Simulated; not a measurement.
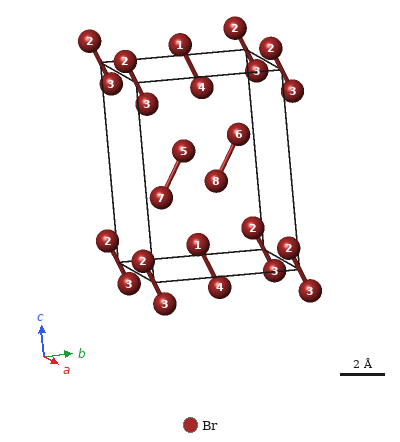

**Figure 1.** The input geometry (ball-and-stick view of the cell of the calculation, seen slightly off an axis; atoms are numbered from 1 in the order of the input). Near neighbours in the crystal (not all of them lie inside the picture): Br has 1 Br at 2.35 to 2.37 Å.

# Geometry relaxation of Br

Br (C2/m, 8 atoms in the cell), computed with DFT PBE+D3(BJ), scalar-relativistic, plane waves, PAW, no spin polarisation.

The structure derives from an entry of the Crystallography Open Database. It belongs to a series of runs on one base structure; here: 8 of 8 F sites taken by Br, cell and atoms relaxed. Figures and captions count atoms from 1; the log counts them from 0 in places.

The program's output
```
Engine: dft, aarch64-unknown-linux-gnu
Pseudopotentials: kind: paw
Pseudopotential: Br, paw, valence charge 7, recommended cutoff 420 eV (normal), Br.paw
Functional definition: PBE
  parameter kappa = 0.804
  parameter beta = 0.06672455060314922
  exchange = pbe_x(kappa = kappa, mu = beta*pi^2/3)
  correlation = pbe_c(beta = beta)
Crystal: 8 atoms, lattice volume = 259.228 Å³
Basis set: ecut = 420 eV, 5061 PW (Γ), exchange–correlation on 54×100×128 points (8 copies of the dense FFT grid, shifted against one another)
Bands: 36, of which v1, the nominal top of the filled ones, is band 28 counted from 1 (27 counted from 0)
Symmetry: 8 space group operations
Space group: C2/m (ITA 12), of the structure as read, at distance tolerance 6.4e-5 Å
k-points: 78 of 256
Non-local potential: Br, projectors of the file, l = 0: 2, l = 1: 2, l = 2: 2
PAW form: soft (Blöchl's): semilocal exchange-correlation on the pseudo side does not see the compensation charge
PAW one-centre angular grid: Br, 110 points (default); XC on 64 Gauss nodes
Initial density: superposition of atomic densities (neutral atoms: chi_scale 0, normalization atom), corrected by the library's trained network
Initial wavefunctions: pseudopotential atomic-orbital guess
Functional: x = pbe(κ = 0.804, μ = 0.2195149727645171), c = pbe(β = 0.06672455060314922)
SCF iter   1: F=—  HF=-22266.732030 eV  |F-HF|=—  |Δ(HF+E_count)|=         —  Δρ=2.42e-3  dr2=1.18e-2  ethr=1.77e-3  ⟨swp⟩=11.4  Hψ=16978  notcnv=0  defer=6
preconditioner: auto → Resta (q_TF=auto, 2.113 Å⁻¹)  ε∞=3.8  [insulator: Δε(μ)=0.599 eV  Ē_g=10.359 eV  σ=0.020 eV  W_gap=1.00  n_scr=44 (ndim 8)  ℏωp=17.3 eV  f_vac=0.005  D(μ)=0.00/eV (n_scr^D=0)  ε∞_Penn≈3.8]
SCF iter   2: F=—  HF=-22266.732145 eV  |F-HF|=—  |Δ(HF+E_count)|=   1.14e-4  Δρ=1.22e-3  dr2=3.18e-3  ethr=2.10e-5  ⟨swp⟩=2.6  Hψ=5426  notcnv=0  defer=311
SCF iter   3: F=—  HF=-22266.732532 eV  |F-HF|=—  |Δ(HF+E_count)|=   3.87e-4  Δρ=1.49e-4  dr2=7.09e-5  ethr=5.69e-6  ⟨swp⟩=2.9  Hψ=5023  notcnv=0  defer=311
SCF iter   4: F=—  HF=-22266.732710 eV  |F-HF|=—  |Δ(HF+E_count)|=   1.78e-4  Δρ=4.79e-5  dr2=1.03e-5  ethr=1.27e-7  ⟨swp⟩=3.0  Hψ=5265  notcnv=0  defer=311
SCF iter   5: F=—  HF=-22266.732721 eV  |F-HF|=—  |Δ(HF+E_count)|=   1.15e-5  Δρ=1.09e-5  dr2=4.44e-7  ethr=1.84e-8  ⟨swp⟩=2.0  Hψ=3965  notcnv=0  defer=311
SCF iter   6: F=-22266.732722 eV  HF=-22266.732722 eV  |F-HF|=1.93e-8  |Δ(HF+E_count)|=   4.55e-7  Δρ=4.16e-6  dr2=4.00e-8  ethr=1.79e-10  ⟨swp⟩=17.2  Hψ=24935  notcnv=0
SCF 1 converged in 6 iterations: F = -22266.732722 eV  dr2 = 4.00e-8
  greatest PAW one-centre occupation: 0.926 electrons in one spin orbital (limit 2), on the Br atom at site 3 (counted from 0), in its partial waves of l = 0
relax step   1: F+E_penalty+E_count = -22266.73272185 eV  Δ(F+E_penalty+E_count) = +0.000e0 eV  max|allowed force component| = 6.053e-3 eV/Å  Δτ_max = 0.0000 Å  P = -0.006 GPa  Ω = 259.228 Å³  (6 SCF iters, dr2 threshold 1.00e-7 eV, accepted)
Initial density: handed on by an earlier stage of this run
Initial wavefunctions: pseudopotential atomic-orbital guess (no wavefunctions were taken with the density)
iter 1 solved again at ethr=1.11e-6 eV; its pass at ethr=3.10e-3 eV (dr2=6.22e-4 eV) is discarded
SCF iter   1: F=—  HF=-22266.732603 eV  |F-HF|=—  |Δ(HF+E_count)|=         —  Δρ=4.01e-6  dr2=3.59e-8  ethr=1.11e-6  ⟨swp⟩=3.6  Hψ=23850  notcnv=0
eigensolver tolerance schedule: the retry pair's looser diagonalisation over-reported the residual by 17346.00 of it (diagonalisation noise at an unbounded share of the residual, at the tolerance the schedule requests for it); recorded, not acted on — ethr = c·dr2/N_el stays at c = 1.0e-1
preconditioner: auto → Resta (q_TF=auto, 2.113 Å⁻¹)  ε∞=3.8  [insulator: Δε(μ)=0.604 eV  Ē_g=10.356 eV  σ=0.020 eV  W_gap=1.00  n_scr=44 (ndim 8)  ℏωp=17.3 eV  f_vac=0.004  D(μ)=0.00/eV (n_scr^D=0)  ε∞_Penn≈3.8]
SCF iter   2: F=—  HF=-22266.732722 eV  |F-HF|=—  |Δ(HF+E_count)|=   1.19e-4  Δρ=2.50e-6  dr2=1.49e-8  ethr=6.40e-11  ⟨swp⟩=4.4  Hψ=8535  notcnv=0
SCF iter   3: F=—  HF=-22266.732722 eV  |F-HF|=—  |Δ(HF+E_count)|=   1.40e-8  Δρ=8.15e-7  dr2=1.39e-9  ethr=2.66e-11  ⟨swp⟩=2.2  Hψ=4731  notcnv=0
iter 4 did not close the SCF: its close was put off for the readings that it lacked (scf_convergence_deferred on its scf_iter line)
SCF iter   4: F=-22266.732722 eV  HF=-22266.732722 eV  |F-HF|=2.26e-10  |Δ(HF+E_count)|=  7.64e-10  Δρ=4.21e-7  dr2=3.47e-10  ethr=2.48e-12  ⟨swp⟩=2.9  Hψ=4947  notcnv=0
iter 5 did not close the SCF: its close was put off for the readings that it lacked (scf_convergence_deferred on its scf_iter line)
SCF iter   5: F=-22266.732722 eV  HF=-22266.732722 eV  |F-HF|=7.28e-12  |Δ(HF+E_count)|=  3.06e-10  Δρ=4.20e-8  dr2=6.62e-12  ethr=1.00e-12  ⟨swp⟩=2.7  Hψ=5264  notcnv=0
SCF iter   6: F=-22266.732722 eV  HF=-22266.732722 eV  |F-HF|=7.28e-12  |Δ(HF+E_count)|=  7.28e-12  Δρ=1.79e-8  dr2=6.28e-13  ethr=1.00e-12  ⟨swp⟩=5.6  Hψ=14168  notcnv=0
SCF 2 converged in 6 iterations: F = -22266.732722 eV  dr2 = 6.28e-13
relax step   2: F+E_penalty+E_count = -22266.73272186 eV  Δ(F+E_penalty+E_count) = -1.078e-8 eV  max|allowed force component| = 6.081e-3 eV/Å  Δτ_max = 0.0000 Å  P = -0.006 GPa  Ω = 259.228 Å³  stress off target by 4.50e-2 GPa  SCF on the basis re-selected at this cell (its energy is not comparable with the rows above)  (6 SCF iters)
```

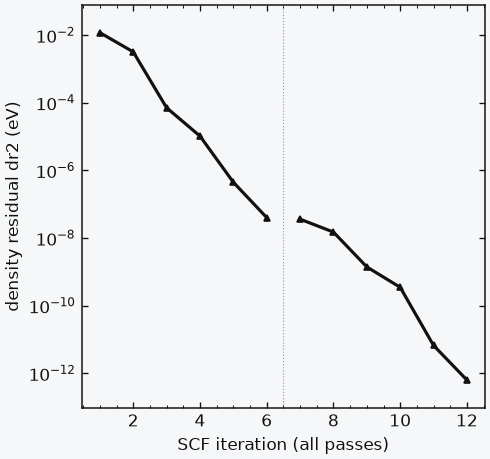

**Figure 2.** Convergence of the self-consistent field: density residual dr2 against the SCF iteration. The dotted lines part the SCF passes of the relaxation: geometry steps, rejected trials and re-solves on a re-selected basis. The passes take 6 and 6 iterations.

```
basis re-selected at this cell: Δ(F+E_penalty+E_count) = -1.078e-8 eV, ΔP = +0.000 GPa vs the last step (what re-selecting the basis moved, of the pressure what is left beyond the Pulay correction that the steps carried, after the strain that the cell walked since its last selection, with what the two solves' SCF thresholds leave and, on support functions, any second-order correction that the steps lacked; it is no measure of the basis error at this ecutwfc). This SCF's stress stands 4.50e-2 GPa from its target on what of the cell is left free (relax.cell.stress_tol is 1.50e-1 GPa) and its largest allowed force component is 6.08e-3 eV/Å (relax.f_tol is 1.50e-2 eV/Å): within both
SCF converged after 6 iterations
Free energy (F): -22266.732722 eV
Harris-Foulkes:  -22266.732722 eV  (|F-HF|=7.28e-12)
Internal energy: -22266.732722 eV  (E = F + TS)
E sigma→0 (E₀):  -22266.732722 eV
Fermi energy:    2.797437 eV
--- Per-component energies (eV) ---
  E_band       = -200.258821
  E_kinetic    = 1053.607258
  E_local      = -1805.505698  (includes V_loc(G=0)·N_el)
  E_nonlocal   = 562.354574
  E_hartree    = 449.059025
  E_xc         = -2103.428829
  E_vxc        = -813.018667  (∫ρ·V_xc dr)
  E_paw        = -17976.047746  (= ΣΔE_a)
  E_vpaw       = -95.814346  (= ΣTr[D̂ρ^β])
  E_aug_tail   = 0.000000  (compensation charges beyond the density's cutoff)
  E_ewald      = -2445.002751
  E_disp       = -1.768554  (pairwise vdW)
  E_smearing   = -0.000000  (= −TS)
  E_closure    = 0.000000  (closes the sum)
  Σ components = -22266.732722   (vs F -22266.732722, Δ=0.00e0)
--- Forces (eV/Å), atoms counted from 1 ---
  atom   1  Br    -0.00308653    -0.00000000     0.00359611
  atom   2  Br    -0.00308653    -0.00000000     0.00359611
  atom   3  Br     0.00308653     0.00000000    -0.00359611
  atom   4  Br     0.00308653     0.00000000    -0.00359611
  atom   5  Br     0.00336840    -0.00000000    -0.00608132
  atom   6  Br     0.00336840    -0.00000000    -0.00608132
  atom   7  Br    -0.00336840     0.00000000     0.00608132
  atom   8  Br    -0.00336840     0.00000000     0.00608132
  max |Σ_I F_I| component: 1.73e-18 eV/Å
--- Stress (GPa, compression-positive) ---
        0.017988       0.000000       0.013514
        0.000000       0.006273      -0.000000
        0.013514      -0.000000      -0.042068
  P = ⅓ Tr σ = -0.0059 GPa (-0.059 kbar)
--- Band table (eV; the first three rows and the last of 78) ---
  k-point 0: bands = ["-13.9028", "-13.5811", "-13.1905", "-13.0737", "-11.5795", "-11.2136", "-10.8521", "-10.4774", "-3.1985", "-2.9718", "-2.9369", "-1.4727", "-0.7258", "-0.6743", "-0.2877", "-0.1913", "0.0385", "0.2191", "0.3884", "0.4813", "0.6028", "0.9533", "1.1051", "1.6845", "1.7492", "1.8577", "2.0314", "2.1171", "3.0993", "3.9196", "4.5392", "4.6655", "7.9846", "8.5146", "8.9237", "9.0740"]
  k-point 1: bands = ["-13.8937", "-13.5822", "-13.2141", "-13.0712", "-11.5352", "-11.2228", "-10.8442", "-10.5123", "-3.1457", "-2.9944", "-2.8646", "-1.5745", "-0.8715", "-0.7993", "-0.3207", "-0.1162", "0.0943", "0.2191", "0.4966", "0.6025", "0.6086", "1.0544", "1.0750", "1.6488", "1.7322", "1.7500", "2.0314", "2.2225", "3.1554", "3.8584", "4.4656", "4.6052", "8.0458", "8.5281", "8.8054", "9.2156"]
  k-point 2: bands = ["-13.8694", "-13.5849", "-13.2712", "-13.0652", "-11.4172", "-11.2437", "-10.8265", "-10.6093", "-2.9941", "-2.9916", "-2.7315", "-1.8211", "-1.2275", "-0.9590", "-0.3779", "0.0529", "0.2134", "0.2192", "0.5281", "0.6015", "1.0018", "1.0191", "1.2927", "1.5349", "1.5642", "1.7518", "2.0314", "2.3643", "3.2978", "3.6936", "4.2790", "4.4499", "8.2008", "8.5642", "8.6656", "9.4379"]
  k-point 77: bands = ["-13.6336", "-13.6336", "-13.0807", "-13.0807", "-11.2311", "-11.2311", "-10.6421", "-10.6421", "-2.8895", "-2.8895", "-2.2659", "-2.2659", "-1.5000", "-1.5000", "-0.8621", "-0.8621", "-0.2822", "-0.2822", "0.1349", "0.1349", "0.6920", "0.6920", "0.9978", "0.9978", "1.3400", "1.3400", "1.7718", "1.7718", "3.5429", "3.5429", "4.4310", "4.4310", "9.1140", "9.1140", "9.6216", "9.6216"]
--- Relaxed structure (1 steps of the walk, 1 accepted, 1 SCFs on fresh bases) ---
  F+E_penalty+E_count = -22266.73272186 eV   max|allowed force component| = 6.081e-3 eV/Å   (the final SCF, on the basis selected at the relaxed cell)
  cell:  # Å, volume = 259.2278 Å³
    - [0.0, 4.0222521258, 0.0]
    - [-7.2111828191, 0.0, 0.572393607]
    - [0.87825758, -2.0111260629, 8.86757529]
  atoms:
    - { symbol: Br, position: [0.5587931643999999, 0.4255516174999999, 0.11758632880000001] }
    - { symbol: Br, position: [0.05879316439999999, 0.9255516175, 0.11758632879999999] }
    - { symbol: Br, position: [0.9412068356000001, 0.0744483825, 0.8824136711999999] }
    - { symbol: Br, position: [0.44120683559999996, 0.5744483825, 0.8824136711999999] }
    - { symbol: Br, position: [0.80890333965, 0.3265698889, 0.6178066793] }
    - { symbol: Br, position: [0.30890333964999994, 0.8265698889000002, 0.6178066792999999] }
    - { symbol: Br, position: [0.69109666035, 0.1734301111, 0.38219332069999995] }
    - { symbol: Br, position: [0.19109666034999997, 0.6734301111000001, 0.38219332069999995] }
```

Trajectory as extended XYZ (Å, eV, eV/Å), 2 frames, from step=1 to step=2
```
8
Lattice="0.0000 4.0223 0.0000 -7.2112 0.0000 0.5724 0.8783 -2.0111 8.8676" Properties=species:S:1:pos:R:3:forces:R:3 step=1 energy=-22266.73272 pressure_GPa=-0.01
Br   -2.9655    2.0111    1.2863   -0.0031   0.0000   0.0036
Br   -6.5711    0.0000    1.5725   -0.0031   0.0000   0.0036
Br    0.2381    2.0111    7.8675    0.0031   0.0000  -0.0036
Br   -3.3675    0.0000    8.1537    0.0031   0.0000  -0.0036
Br   -1.8124    2.0111    5.6654    0.0034   0.0000  -0.0061
Br   -5.4180    0.0000    5.9516    0.0034   0.0000  -0.0061
Br   -0.9150    2.0111    3.4884   -0.0034   0.0000   0.0061
Br   -4.5206    0.0000    3.7746   -0.0034   0.0000   0.0061
8
Lattice="0.0000 4.0223 0.0000 -7.2112 0.0000 0.5724 0.8783 -2.0111 8.8676" Properties=species:S:1:pos:R:3:forces:R:3 step=2 energy=-22266.73272 pressure_GPa=-0.01
Br   -2.9655    2.0111    1.2863   -0.0031   0.0000   0.0036
Br   -6.5711    0.0000    1.5725   -0.0031   0.0000   0.0036
Br    0.2381    2.0111    7.8675    0.0031   0.0000  -0.0036
Br   -3.3675    0.0000    8.1537    0.0031   0.0000  -0.0036
Br   -1.8124    2.0111    5.6654    0.0034   0.0000  -0.0061
Br   -5.4180    0.0000    5.9516    0.0034   0.0000  -0.0061
Br   -0.9150    2.0111    3.4884   -0.0034   0.0000   0.0061
Br   -4.5206    0.0000    3.7746   -0.0034   0.0000   0.0061
```

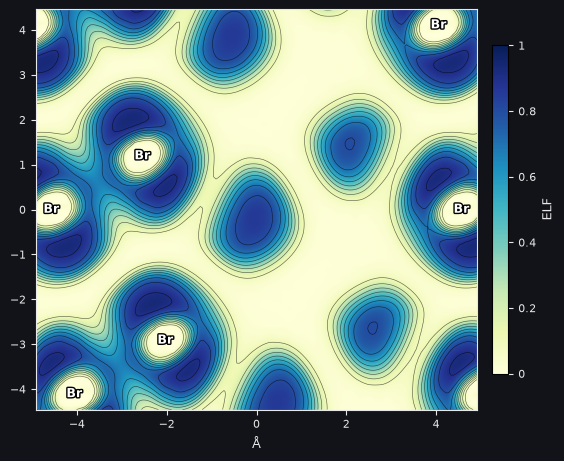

**Figure 3.** Electron localisation function on the (11̄0) plane of the calculation cell. The plane passes through Br nuclei. Br–Br (2.35 Å): the ELF peaks at about 0.75 between the atoms, which marks a shared electron pair. In a PAW calculation such maps are meaningful between the atoms, not at the nuclei.

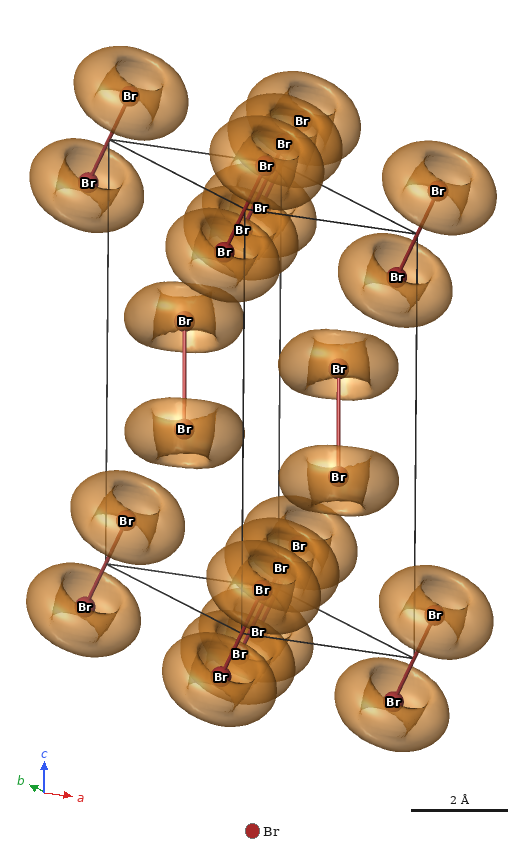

**Figure 4.** Isosurface of the ELF at 0.85 (orange), seen slightly off an axis. Only the valence region is drawn (cores and ρ < 0.01 e/Å³ removed). Sticks mark near contacts. The outline is the calculation cell.

The run was set up as follows.

The input
```yaml
crystal:
  lattice:
    - [0.0, 4.0222521258, 0.0]
    - [-7.2111828191, 0.0, 0.572393607]
    - [0.87825758, -2.0111260629, 8.86757529]
  atoms:
    - { symbol: Br, position: [0.5587931644, 0.4255516175, 0.1175863288] }
    - { symbol: Br, position: [0.0587931644, 0.9255516175, 0.1175863288] }
    - { symbol: Br, position: [0.9412068356, 0.0744483825, 0.8824136712] }
    - { symbol: Br, position: [0.4412068356, 0.5744483825, 0.8824136712] }
    - { symbol: Br, position: [0.8089033397, 0.3265698889, 0.6178066793] }
    - { symbol: Br, position: [0.3089033397, 0.8265698889, 0.6178066793] }
    - { symbol: Br, position: [0.6910966603, 0.1734301111, 0.3821933207] }
    - { symbol: Br, position: [0.1910966603, 0.6734301111, 0.3821933207] }
basis:
  ecutwfc: 420
kpoints:
  mp_grid: { grid: [8, 4, 8] }
hamiltonian:
  xc: pbe
  dispersion: d3bj
scf:
  occupations: { method: gaussian, width: 0.02 }
output:
  forces: true
  stress: true
  eigenvalues: true
  write_density: true
  write_potential: true
  elf: true
  volumetric_format: npy
relax:
  adjacent_minimum: "off"
  f_tol: 0.015
  max_steps: 60
  cell: { stress_tol: 0.15 }
```

Command:
```bash
dft run input.yaml --threads 1 --pin off --max-ram 2560MiB --backend cpu --events-out ev --progress --plain --runs-dir out
```

Key numbers

| quantity | value |
| --- | --- |
| outcome | converged |
| space group (tolerance 0.01 Å) | C2/m (12) |
| electrons treated | 56 |
| free energy | −22266.7327 eV |
| Fermi energy | 2.797 eV |
| gap on the k-point mesh | 0.60 eV |
| pressure | −0.01 GPa |
| final volume | 259.23 Å³ |
| largest force (length of the vector) at the end | 0.007 eV/Å |
| final cell | a = 4.022 Å, b = 7.234 Å, c = 9.135 Å, α = 91.09°, β = 102.72°, γ = 90.00° |
| hardware | 1 thread of Arm Neoverse V1, 24 GiB of memory available, shared host |
| wall time | 1.8 min |
| peak memory | 0.75 GiB |
